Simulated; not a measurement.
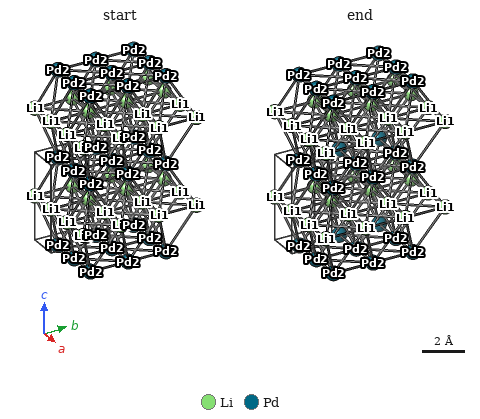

The structure of crystalline LiPd (a generated structure, set up in P-6m2) (coarse preliminary run) before (left) and after (right) a relaxation, at one scale.

The picture is a ball-and-stick view of the cell of the calculation, repeated 3 × 3 × 2 with one cell outlined, seen slightly off an axis.

Case: Rh → Pd on all its sites, cell and atoms relaxed.

These are results of DFT PBE, scalar-relativistic, plane waves, PAW, not measurements.

Input
```yaml
crystal:
  lattice:
    - [2.6435599175, 0.0, 0.0]
    - [-1.3217799587, 2.2893900449, 0.0]
    - [0.0, 0.0, 4.3271590785]
  atoms:
    - { symbol: Li, position: [0.0, 0.0, 0.5] }
    - { symbol: Pd, position: [0.6666666667, 0.3333333333, 0.0] }
basis:
  ecutwfc: 420
kpoints:
  mp_grid: { grid: [9, 9, 6] }
hamiltonian:
  xc: pbe
scf:
  occupations: { method: gaussian, width: 0.1 }
output:
  forces: true
  stress: true
  eigenvalues: true
relax:
  adjacent_minimum: "off"
  f_tol: 0.05
  max_steps: 60
  cell: { stress_tol: 0.5 }
```

Question: Describe what moved and what it gained.

Answer: No atom moves by more than 0.005 Å relative to the cell. The volume changes by +8.0 %, with a = b 2.644 → 2.784 Å (+5.3 %), c 4.327 → 4.212 Å (−2.7 %). Among the contacts that change: Pd2–Pd2 2.644 → 2.784 Å, Li1–Li1 2.644 → 2.784 Å. The space group stays P-6m2 (No. 187). The energy falls by 0.136 eV per cell of the calculation in 2 accepted moves (3 points after the start). All forces vanish by symmetry, so only the cell relaxes. The pressure goes from 10.86 to 0.12 GPa. The SCF was repeated once at an unchanged geometry on a basis and grid sized afresh for the cell, which shifted the energy by 0.5 meV per cell of the calculation at most. The run took of the order of 7 core-seconds on a shared host.
